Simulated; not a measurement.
**Run report: MgSi32 (charge +2), geometry relaxation (part 2 of 2)**

The same run, continued: MgSi32 (defect cell, 33 atoms in the cell, total charge +2); DFT PBE, scalar-relativistic, plane waves, PAW, no spin polarisation; cutoff 420 eV, 2×2×2 k-mesh, Gaussian smearing of 0.01 eV. The structure derives from a Materials Project entry. It belongs to a series of runs on one base structure; here: Mg interstitial, charge +2, atoms relaxed at the host's cell.

### Output, continued
```
  k-point 1: bands = ["-69.8813", "-36.6418", "-36.6418", "-36.6418", "-5.3333", "-4.3858", "-4.2783", "-4.2783", "-4.1846", "-3.4922", "-3.4576", "-3.4224", "-3.4224", "-3.2176", "-2.5783", "-2.5301", "-2.5300", "-2.4342", "-1.4729", "-1.4408", "-1.4408", "-1.3740", "-0.3277", "-0.3044", "-0.3043", "-0.2121", "-0.1987", "-0.0220", "-0.0153", "-0.0152", "0.5292", "1.8819", "1.9316", "1.9512", "1.9512", "2.0167", "2.1311", "2.1312", "2.1576", "2.7761", "2.8761", "2.8761", "2.9866", "3.3599", "3.5604", "3.5604", "3.6076", "3.6514", "3.7112", "3.7113", "3.7603", "3.7637", "3.7638", "3.7738", "3.8182", "3.8695", "3.8695", "4.7771", "4.8154", "4.8154", "4.8934", "4.9056", "5.0021", "5.0021", "5.0125", "5.0837", "5.4641", "5.4641", "6.8112", "7.6884", "7.9718", "8.1351", "8.1360", "8.1360", "8.2369", "8.4547", "8.4712", "8.4713", "8.5361", "8.5847", "8.6645", "8.6646", "8.6954", "9.0234", "9.0235", "9.0815", "9.1748", "9.6480", "9.6916", "9.6916", "9.7277", "9.8998", "9.8998", "9.9111", "10.0214", "10.0215", "10.0281", "10.1415", "10.1485", "10.1485", "10.2109"]
  k-point 2: bands = ["-69.8813", "-36.6418", "-36.6418", "-36.6418", "-5.3333", "-4.3858", "-4.2783", "-4.2783", "-4.1847", "-3.4922", "-3.4576", "-3.4224", "-3.4224", "-3.2176", "-2.5783", "-2.5301", "-2.5300", "-2.4342", "-1.4730", "-1.4408", "-1.4408", "-1.3740", "-0.3277", "-0.3044", "-0.3043", "-0.2121", "-0.1987", "-0.0220", "-0.0152", "-0.0152", "0.5292", "1.8819", "1.9316", "1.9512", "1.9513", "2.0168", "2.1311", "2.1312", "2.1576", "2.7762", "2.8761", "2.8761", "2.9866", "3.3599", "3.5604", "3.5604", "3.6076", "3.6514", "3.7112", "3.7112", "3.7602", "3.7637", "3.7638", "3.7738", "3.8182", "3.8695", "3.8695", "4.7771", "4.8154", "4.8154", "4.8934", "4.9056", "5.0020", "5.0021", "5.0125", "5.0837", "5.4641", "5.4641", "6.8112", "7.6884", "7.9718", "8.1351", "8.1360", "8.1361", "8.2368", "8.4547", "8.4712", "8.4713", "8.5361", "8.5847", "8.6645", "8.6646", "8.6954", "9.0234", "9.0235", "9.0815", "9.1748", "9.6480", "9.6916", "9.6917", "9.7277", "9.8997", "9.8998", "9.9111", "10.0215", "10.0216", "10.0281", "10.1415", "10.1484", "10.1485", "10.2109"]
  k-point 3: bands = ["-69.8813", "-36.6418", "-36.6418", "-36.6418", "-5.3333", "-4.3858", "-4.2783", "-4.2783", "-4.1847", "-3.4922", "-3.4576", "-3.4225", "-3.4224", "-3.2176", "-2.5783", "-2.5301", "-2.5300", "-2.4342", "-1.4730", "-1.4409", "-1.4408", "-1.3740", "-0.3277", "-0.3044", "-0.3043", "-0.2121", "-0.1988", "-0.0220", "-0.0152", "-0.0152", "0.5292", "1.8819", "1.9316", "1.9512", "1.9512", "2.0167", "2.1311", "2.1312", "2.1576", "2.7762", "2.8761", "2.8762", "2.9866", "3.3599", "3.5604", "3.5604", "3.6076", "3.6514", "3.7111", "3.7113", "3.7602", "3.7637", "3.7637", "3.7738", "3.8182", "3.8695", "3.8695", "4.7771", "4.8154", "4.8154", "4.8934", "4.9056", "5.0020", "5.0022", "5.0125", "5.0837", "5.4641", "5.4641", "6.8112", "7.6884", "7.9718", "8.1351", "8.1360", "8.1360", "8.2369", "8.4547", "8.4712", "8.4713", "8.5361", "8.5847", "8.6645", "8.6646", "8.6954", "9.0235", "9.0235", "9.0815", "9.1748", "9.6480", "9.6916", "9.6916", "9.7276", "9.8997", "9.8998", "9.9111", "10.0214", "10.0216", "10.0281", "10.1415", "10.1484", "10.1484", "10.2109"]
--- Relaxed structure (4 steps of the walk, 4 accepted, 0 SCFs on fresh bases) ---
  F+E_penalty+E_count = -22281.49273861 eV   max|allowed force component| = 3.796e-3 eV/Å
  atoms:
    - { symbol: Si, position: [0.4969277053970997, 0.7465523114463875, 0.9989148594426212] }
    - { symbol: Si, position: [0.2505713567793662, 0.7486998369949042, 0.25090708332300055] }
    - { symbol: Si, position: [-0.0014076618946653047, 0.746524384383924, 0.4972525922996568] }
    - { symbol: Si, position: [0.4969537545150756, 0.9984814047458987, 0.7469971692460672] }
    - { symbol: Si, position: [0.7334596383274388, 0.7332650895390526, 0.7337771459292655] }
    - { symbol: Si, position: [0.26376597427670634, 0.9984585695847221, 0.9989359574889795] }
    - { symbol: Si, position: [-0.0013631382793253821, -0.0015058150638072032, 0.26411725043518847] }
    - { symbol: Si, position: [0.5002739127949231, 0.24816574947926967, 0.5005752734015113] }
    - { symbol: Si, position: [0.746652685645539, -0.0015583229305839302, 0.4972228953817549] }
    - { symbol: Si, position: [0.25059744037759923, 0.25042529609784625, 0.7491900183336554] }
    - { symbol: Si, position: [-0.0014079255162889603, 0.26364737341287825, -0.0011193233125938729] }
    - { symbol: Si, position: [0.5002899033271422, 0.5001410409443187, 0.24864629760606372] }
    - { symbol: Si, position: [0.7489042836148532, 0.25044025435290385, 0.25091278661844796] }
    - { symbol: Si, position: [0.24837142418668115, 0.5001715839923062, 0.5006305157184098] }
    - { symbol: Si, position: [-0.0013856410982734518, 0.4967770292581929, 0.7469805737402058] }
    - { symbol: Si, position: [0.7466481145538296, 0.4968015464858949, -0.0010629111512385075] }
    - { symbol: Si, position: [0.24862352173767088, 0.4984701918853387, 0.7489347433747554] }
    - { symbol: Si, position: [-0.0014039937310331707, 0.510116919417036, -0.001071299806468029] }
    - { symbol: Si, position: [0.7486153063725463, 0.498471081335466, 0.24893677695484984] }
    - { symbol: Si, position: [0.2486127043330055, 0.7484816878621919, 0.49897143787439857] }
    - { symbol: Si, position: [0.4869888242848842, 0.48682158870179226, 0.4872890809961685] }
    - { symbol: Si, position: [-0.0013805584842635742, 0.7445037148021623, 0.7449805219516702] }
    - { symbol: Si, position: [0.7446477448432499, 0.7445303561502377, -0.0010433019671394622] }
    - { symbol: Si, position: [0.25256025011301986, -0.0015925199774554806, 0.2528716656038466] }
    - { symbol: Si, position: [0.49860636117431895, 0.7484490289103007, 0.2488951225005512] }
    - { symbol: Si, position: [-0.001374527825109828, -0.0015105470545018762, 0.5105655913287139] }
    - { symbol: Si, position: [0.7446406943408213, -0.0015741269745392491, 0.744938701318492] }
    - { symbol: Si, position: [0.25257262390690166, 0.25243237013773334, -0.0010898592384930724] }
    - { symbol: Si, position: [0.5102517541407898, -0.001477053244682336, -0.001043833817322981] }
    - { symbol: Si, position: [-0.0013633979111684223, 0.2524724451532047, 0.2528969826757892] }
    - { symbol: Si, position: [0.7486135256758304, 0.24845366687008594, 0.4989428879889367] }
    - { symbol: Si, position: [0.49863732826727686, 0.24846909923302984, 0.7489096504787544] }
    - { symbol: Mg, position: [-0.0014005300464411822, -0.0014862680315083465, -0.0010548712184976286] }
```

### Trajectory as extended XYZ (Å, eV, eV/Å), 4 frames, from step=1 to step=4
```
33
Lattice="5.4701 5.4701 -5.4701 -5.4701 5.4701 5.4701 5.4701 -5.4701 5.4701" Properties=species:S:1:pos:R:3:forces:R:3 step=1 energy=-22281.41484
Si    4.1008    1.3402    6.8296   -0.2099  -0.2062   0.1349
Si   -1.3519    4.0966    4.0996   -0.0171   0.0235  -0.0023
Si   -1.3692    1.3566    6.8130   -0.1369   0.0905  -0.0565
Si    1.3442    4.0971    6.8296   -0.0953  -0.0983   0.0592
Si    4.0656    3.9986    4.0203   -0.6249  -0.1895  -0.3407
Si    1.4485    1.4420    9.4676   -0.0931  -0.0158   0.1677
Si    1.4573   -1.4730    1.4516   -0.3134   0.1931  -0.2818
Si    4.1176    1.3566    1.3592   -0.0137   0.0200  -0.0213
Si    6.8140    1.3566   -1.3705   -0.0420  -0.0213  -0.0770
Si    4.1012   -1.3562    4.0997    0.1816  -0.1504   0.1538
Si   -1.4880    1.4581    1.4194    0.1538  -0.3760   0.0832
Si    1.3608    4.1137    1.3595    0.0818   0.0455   0.0971
Si    4.1013    4.0970   -1.3535    0.0330   0.0288  -0.0045
Si    1.3610    1.3569    4.1167    0.0611   0.0737   0.0690
Si    1.3607   -1.3731    6.8128   -0.1200   0.1307   0.1076
Si    1.3606    6.8099   -1.3702    0.0284  -0.0903  -0.0647
Si    2.7311   -0.0082    5.4647   -0.0158  -0.0197   0.0090
Si   -2.8054    2.7927    2.7957   -0.0509   0.0744   0.0143
Si    2.7310    5.4618   -0.0054   -0.0101  -0.0374  -0.0005
Si   -0.0040    2.7267    5.4651    0.0201  -0.0070   0.0121
Si    2.6652    2.6610    2.6638    0.1666   0.1439   0.1072
Si   -0.0225    0.0137    8.1668    0.3455  -0.2640  -0.1833
Si   -0.0361    8.1150   -0.0168    0.5287   0.4034   0.1826
Si    2.7708    0.0096   -0.0223    0.0163  -0.2243   0.1113
Si   -0.0043    5.4619    2.7293    0.0087   0.0012  -0.0177
Si    2.7968   -2.8091    2.7958    0.0717  -0.0371   0.0442
Si    8.1383   -0.0482   -0.0361    0.2799   0.2522   0.1162
Si    0.0156    2.7470    0.0187   -0.2586   0.3041  -0.3703
Si    2.7967    2.7929   -2.8061    0.0282   0.0644  -0.0404
Si   -0.0017    0.0038    2.7812   -0.1512  -0.0906  -0.2462
Si    5.4661    2.7267   -0.0054   -0.0038  -0.0016   0.0389
Si    5.4659   -0.0080    2.7294    0.0007  -0.0183  -0.0177
Mg   -0.0139   -0.0087   -0.0007    0.1505  -0.0015   0.2167
33
Lattice="5.4701 5.4701 -5.4701 -5.4701 5.4701 5.4701 5.4701 -5.4701 5.4701" Properties=species:S:1:pos:R:3:forces:R:3 step=2 energy=-22281.48816
Si    4.0970    1.3446    6.8229   -0.0447  -0.0506   0.0625
Si   -1.3445    4.0915    4.0972   -0.0033   0.0023  -0.0034
Si   -1.3729    1.3494    6.8165   -0.0062   0.0400  -0.0378
Si    1.3466    4.0960    6.8285   -0.0249  -0.0336   0.0197
Si    4.0261    4.0022    4.0131   -0.1110   0.0234  -0.0671
Si    1.4429    1.4356    9.4874   -0.0076   0.0345  -0.0042
Si    1.4461   -1.4597    1.4487   -0.0307   0.0150  -0.0722
Si    4.1129    1.3534    1.3552    0.0113   0.0042   0.0029
Si    6.8155    1.3549   -1.3763   -0.0121   0.0121   0.0067
Si    4.0996   -1.3500    4.0917    0.0245  -0.0421   0.0407
Si   -1.4607    1.4484    1.4404    0.0057  -0.0676   0.0204
Si    1.3576    4.1143    1.3592    0.0166   0.0127   0.0069
Si    4.1015    4.0906   -1.3506   -0.0128  -0.0044  -0.0012
Si    1.3597    1.3566    4.1139    0.0191   0.0173   0.0231
Si    1.3636   -1.3771    6.8104   -0.0286   0.0288   0.0310
Si    1.3615    6.8094   -1.3724    0.0092  -0.0111  -0.0098
Si    2.7283   -0.0093    5.4618    0.0125   0.0140  -0.0118
Si   -2.8016    2.7924    2.7947   -0.0182  -0.0121   0.0058
Si    2.7287    5.4563   -0.0070    0.0083   0.0256   0.0006
Si   -0.0030    2.7206    5.4699   -0.0092   0.0049  -0.0133
Si    2.6636    2.6619    2.6597    0.0347   0.0078   0.0510
Si   -0.0044   -0.0102    8.1598    0.0358  -0.0385  -0.0223
Si   -0.0092    8.1519   -0.0103    0.1058  -0.0036   0.0484
Si    2.7752   -0.0150   -0.0146   -0.0289   0.0005   0.0615
Si   -0.0074    5.4651    2.7232    0.0019   0.0026   0.0147
Si    2.7947   -2.8042    2.7904    0.0149  -0.0481   0.0306
Si    8.1570   -0.0163   -0.0128    0.0322   0.0451   0.0027
Si   -0.0074    2.7731   -0.0037   -0.0159  -0.0237  -0.0672
Si    2.7910    2.7888   -2.8007    0.0084  -0.0155  -0.0099
Si   -0.0077   -0.0089    2.7777   -0.0205   0.0164  -0.0513
Si    5.4680    2.7208   -0.0036    0.0018   0.0005  -0.0212
Si    5.4676   -0.0067    2.7228   -0.0050   0.0164   0.0141
Mg   -0.0119   -0.0122    0.0091    0.0363   0.0269  -0.0510
33
Lattice="5.4701 5.4701 -5.4701 -5.4701 5.4701 5.4701 5.4701 -5.4701 5.4701" Properties=species:S:1:pos:R:3:forces:R:3 step=3 energy=-22281.49274
Si    4.0987    1.3378    6.8296    0.0001  -0.0010   0.0002
Si   -1.3523    4.0936    4.0973   -0.0011   0.0005   0.0001
Si   -1.3712    1.3558    6.8113    0.0009   0.0009  -0.0001
Si    1.3427    4.0940    6.8295   -0.0005   0.0001  -0.0002
Si    4.0149    4.0093    4.0128    0.0013   0.0024   0.0031
Si    1.4454    1.4402    9.4831   -0.0028  -0.0017   0.0024
Si    1.4455   -1.4604    1.4440   -0.0029   0.0023  -0.0027
Si    4.1172    1.3558    1.3591    0.0001   0.0005  -0.0002
Si    6.8126    1.3559   -1.3729    0.0001  -0.0002   0.0005
Si    4.0991   -1.3575    4.0972    0.0001  -0.0007   0.0007
Si   -1.4560    1.4406    1.4438    0.0038  -0.0031  -0.0023
Si    1.3609    4.1123    1.3593    0.0003   0.0000   0.0002
Si    4.0992    4.0940   -1.3541    0.0002   0.0003  -0.0002
Si    1.3611    1.3561    4.1159    0.0000  -0.0005  -0.0003
Si    1.3611   -1.3762    6.8110    0.0000   0.0006   0.0000
Si    1.3609    6.8076   -1.3725    0.0001   0.0002  -0.0005
Si    2.7301   -0.0101    5.4634   -0.0003   0.0000   0.0000
Si   -2.8039    2.7886    2.7922    0.0006   0.0002   0.0001
Si    2.7300    5.4600   -0.0066   -0.0003  -0.0003  -0.0002
Si   -0.0049    2.7248    5.4638   -0.0005   0.0004  -0.0003
Si    2.6664    2.6613    2.6646   -0.0004   0.0003   0.0007
Si   -0.0049   -0.0102    8.1552   -0.0001   0.0001  -0.0035
Si   -0.0051    8.1517   -0.0063    0.0003  -0.0022  -0.0008
Si    2.7735   -0.0104   -0.0070    0.0024   0.0006   0.0015
Si   -0.0052    5.4600    2.7281    0.0003  -0.0001   0.0007
Si    2.7936   -2.8086    2.7921    0.0004  -0.0005  -0.0002
Si    8.1568   -0.0102   -0.0070   -0.0032  -0.0001   0.0005
Si   -0.0052    2.7684   -0.0067    0.0000   0.0022   0.0003
Si    2.7935    2.7888   -2.8049    0.0005  -0.0004  -0.0013
Si   -0.0051   -0.0098    2.7719   -0.0001  -0.0005   0.0021
Si    5.4652    2.7248   -0.0067   -0.0006   0.0005   0.0000
Si    5.4650   -0.0099    2.7282    0.0004  -0.0006   0.0009
Mg   -0.0053   -0.0100   -0.0062    0.0007  -0.0002  -0.0012
33
Lattice="5.4701 5.4701 -5.4701 -5.4701 5.4701 5.4701 5.4701 -5.4701 5.4701" Properties=species:S:1:pos:R:3:forces:R:3 step=4 energy=-22281.49274
Si    4.0987    1.3378    6.8296    0.0001  -0.0010   0.0003
Si   -1.3523    4.0936    4.0973   -0.0011   0.0005   0.0001
Si   -1.3712    1.3558    6.8113    0.0009   0.0009  -0.0001
Si    1.3427    4.0940    6.8295   -0.0006   0.0001  -0.0001
Si    4.0149    4.0093    4.0128    0.0012   0.0025   0.0031
Si    1.4454    1.4402    9.4831   -0.0028  -0.0017   0.0024
Si    1.4455   -1.4604    1.4440   -0.0029   0.0023  -0.0027
Si    4.1172    1.3558    1.3591    0.0002   0.0005  -0.0003
Si    6.8126    1.3559   -1.3729    0.0001  -0.0002   0.0005
Si    4.0991   -1.3575    4.0972    0.0001  -0.0008   0.0006
Si   -1.4560    1.4406    1.4438    0.0038  -0.0031  -0.0023
Si    1.3609    4.1123    1.3593    0.0003   0.0000   0.0001
Si    4.0992    4.0940   -1.3541    0.0002   0.0003  -0.0002
Si    1.3611    1.3561    4.1159    0.0000  -0.0005  -0.0003
Si    1.3611   -1.3762    6.8110    0.0000   0.0006   0.0000
Si    1.3609    6.8076   -1.3725    0.0002   0.0002  -0.0005
Si    2.7301   -0.0101    5.4634   -0.0003   0.0000   0.0001
Si   -2.8039    2.7886    2.7922    0.0006   0.0002   0.0002
Si    2.7300    5.4600   -0.0066   -0.0003  -0.0003  -0.0002
Si   -0.0049    2.7248    5.4638   -0.0005   0.0004  -0.0003
Si    2.6664    2.6613    2.6646   -0.0004   0.0003   0.0007
Si   -0.0049   -0.0102    8.1552   -0.0001   0.0002  -0.0035
Si   -0.0051    8.1517   -0.0063    0.0004  -0.0022  -0.0007
Si    2.7735   -0.0104   -0.0070    0.0024   0.0006   0.0015
Si   -0.0052    5.4600    2.7281    0.0003  -0.0001   0.0007
Si    2.7936   -2.8086    2.7921    0.0004  -0.0005  -0.0002
Si    8.1568   -0.0102   -0.0070   -0.0032   0.0000   0.0005
Si   -0.0052    2.7684   -0.0067    0.0000   0.0022   0.0002
Si    2.7935    2.7888   -2.8049    0.0004  -0.0004  -0.0012
Si   -0.0051   -0.0098    2.7719   -0.0001  -0.0005   0.0021
Si    5.4652    2.7248   -0.0067   -0.0006   0.0005   0.0000
Si    5.4650   -0.0099    2.7282    0.0004  -0.0007   0.0008
Mg   -0.0053   -0.0100   -0.0062    0.0008  -0.0002  -0.0014
```

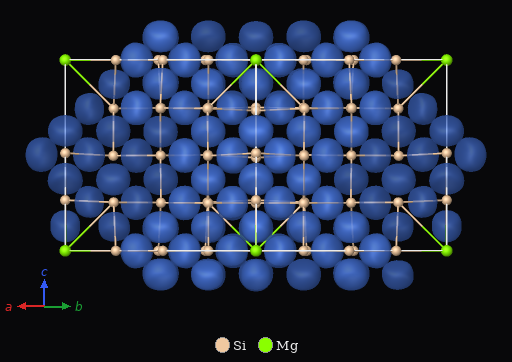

*Isosurface of the ELF at 0.8 (blue), seen along [110]. Core shells and regions of very low density are left out. Sticks mark near contacts. The outline is the calculation cell.*

Along the contacts the grid gives the following. Si–Si (2.33 Å): the ELF peaks at about 0.95 between the atoms, as expected for localised, shared-pair bonding. Mg–Si (2.51 Å): the ELF is about 0.50 at the midpoint. The plotted fields are those of the smooth pseudo-waves, so they aren't physical inside the PAW spheres.

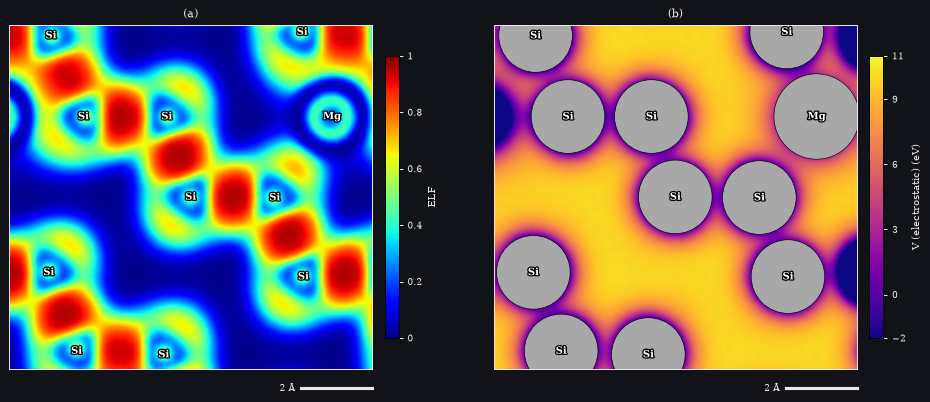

*(a) electron localisation function; (b) electrostatic potential energy of an electron on the (001) plane of the calculation cell. Grey discs, where drawn, cover atomic cores.*

Atoms in the plane: Si and Mg. Mg–Si (2.51 Å): the ELF is about 0.50 at the midpoint. Si–Si (2.44 Å): the ELF peaks at about 0.95 between the atoms (a shared electron pair). Mg–Si (2.78 Å): the ELF is about 0.55 at the midpoint. Outside the cores the potential energy rises away from the atoms and is highest about 2.2 Å from the nearest atoms; outside the discs it spans about 11 eV, and its zero is arbitrary.

### Results in brief

- outcome: converged
- electrons treated: 136
- free energy: −22281.4927 eV
- Fermi energy: 6.195 eV
- gap on the k-point mesh: 1.23 eV
- final volume: 654.70 Å³
- largest force (length of the vector) at the end: 0.005 eV/Å
- wall time: 25 s (CPU time 87 s)
- peak memory: 1.5 GiB

Hardware: 4 threads of Intel Xeon 6975P-C (Granite Rapids). The machine was shared, and the program was a development build.
